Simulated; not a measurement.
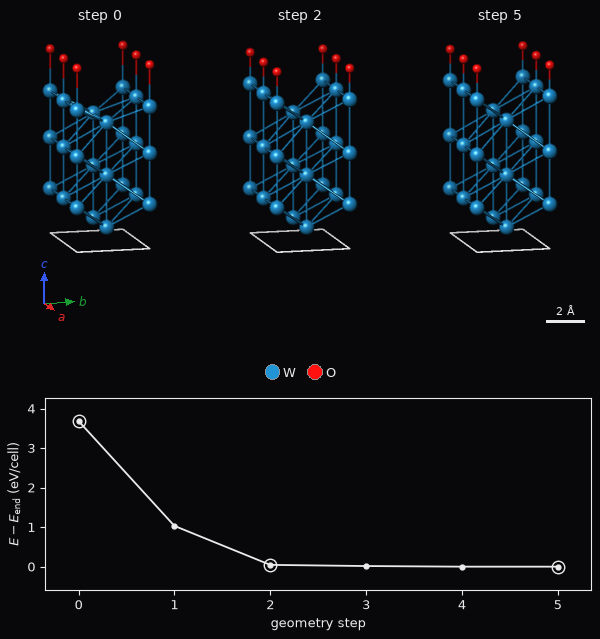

Frames of a constrained relaxation of a slab of composition W6O (cut from the Fm-3m phase), marked on the history of the run. Style: ball-and-stick. Shown: the 2 × 1 repeat of the cell, outlined in the plane, without the vacuum, slightly off an axis.

Case: O put at a top W site. The slab is the (1 1 0) face of W with O on it. 3 atoms are held fixed.

Theory: DFT r2SCAN, scalar-relativistic, plane waves, PAW. Settings: plane-wave cutoff 500 eV; k-point mesh 10 × 7 × 1; occupations gaussian; smearing width 0.1 eV; no spin polarisation; dipole correction; atoms relaxed in a fixed cell; force threshold 0.03 eV/Å; at most 70 steps.

### What happens along the run?

The largest move is that of a W atom, 0.57 Å along the normal (+c). Largest moves by element: W 0.57 Å, O 0.02 Å. The cell stays as it was. Among the contacts that change: O–W 2.280 → 1.688 Å, W–W 2.531 → 2.998 Å, W–W 2.669 → 2.869 Å, W–W 2.860 → 2.987 Å. The energy falls by 3.684 eV per cell of the calculation in 5 geometry steps. Largest force component left free by the constraints: 7.5 eV/Å at the start, 0.015 eV/Å at the end. From step 0 to 2: a W atom moves most (0.39 Å), energy −3.638 eV per cell of the calculation. From step 2 to 5: W and O atoms move most (0.18 Å), energy −45.4 meV per cell of the calculation.

| step | E − E(0), meV/atom | largest force component, eV/Å |
| --- | --- | --- |
| 0 | 0.00 | 7.5189 |
| 1 | -378.84 | 7.2492 |
| 2 | -519.73 | 0.4983 |
| 3 | -523.94 | 0.4704 |
| 4 | -526.20 | 0.0490 |
| 5 | -526.23 | 0.0145 |

Limits of the set-up: the periodic images lie only 2.8 Å apart, so the values are limited by the cell's size.

Cost: the r2SCAN relaxation behind this (7 atoms in its input) took 3.9 min of wall time on 2 threads of Intel Xeon 6975P-C (Granite Rapids), with a peak memory of 1.3 GiB. Command: `dft run input.yaml --threads 2 --pin off --max-ram 5120MiB --backend cpu --events-out ev --progress --plain --runs-dir out`. The host was shared, so the time is rough. The program was a development build.
